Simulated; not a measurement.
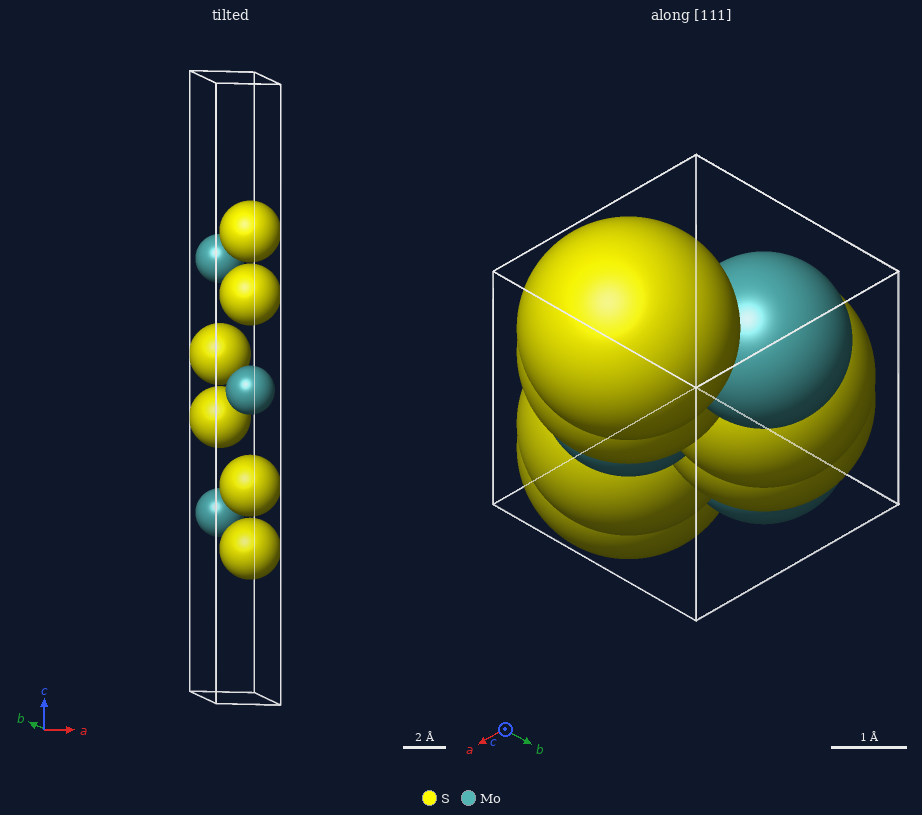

We look at a space-filling model of the crystal slightly off an axis and along [111]. The lines enclose the simulation cell; boundary atoms appear with their images. Cell: a = 3.141 Å, b = 3.141 Å, c = 30.697 Å, α = 90.00°, β = 90.00°, γ = 120.00°.

Give a description of the structure.

- It has the composition MoS2.
- One cell contains 3 Mo, 6 S, 9 atoms in all.
- Around each S lie three Mo in a trigonal pyramidal arrangement at about 2.4 Å. The coordination shell of Mo holds six S in a trigonal prismatic arrangement at about 2.4 Å. Some metal-metal contacts may not be counted.

The model was built from a structure based on an entry of the Crystallography Open Database, from which, or from its relaxed cell, a slab was cut. The atoms were relaxed in a fixed cell with the program, DFT PBEsol, scalar-relativistic, plane waves, PAW.

Time and hardware: the PBEsol relaxation behind this (9 atoms in its input) took 49 s on one thread of Arm Neoverse V1, with a peak memory of 0.48 GiB. The host was shared with other jobs. The program was a development build.
